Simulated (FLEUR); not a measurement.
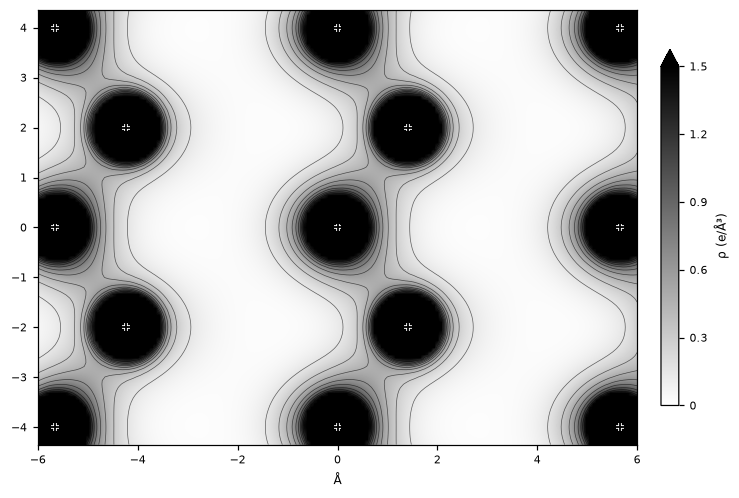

The electron density on a plane through atoms (crosses mark nuclei in the plane).

These are results of FLEUR MaX-R8.1 (later development tree), Kohn-Sham DFT of a periodic cell, r2SCAN, all-electron, not measurements.

Candidates:
A. SiO2, a = 4.23 Å, b = 4.23 Å, c = 2.69 Å, α = 90.00°, β = 90.00°, γ = 90.00°. Space group P4₂/mnm; a structure from a database of computed crystals, not necessarily the ambient phase.
B. NbRh, a = 2.89 Å, b = 2.89 Å, c = 3.87 Å, α = 90.00°, β = 90.00°, γ = 90.00°. Space group P4/mmm.
C. GaAs, a = 5.65 Å, b = 5.65 Å, c = 5.65 Å, α = 90.00°, β = 90.00°, γ = 90.00°. Space group F-43m.

Which system is this?

Candidate C: GaAs on the (110) plane of the conventional cell, which holds As and Ga. Ga–As (2.45 Å): ρ at the midpoint is about 0.51 e/Å³.

Cost: 3 timed runs behind this (inputs of 2 to 6 atoms) needed 76 s to 1.9 min of wall time each, on 1 to 4 threads or MPI ranks of Arm Neoverse V2 or Intel Xeon 6975P-C (Granite Rapids). The hosts were shared with other jobs, which can slow a run.
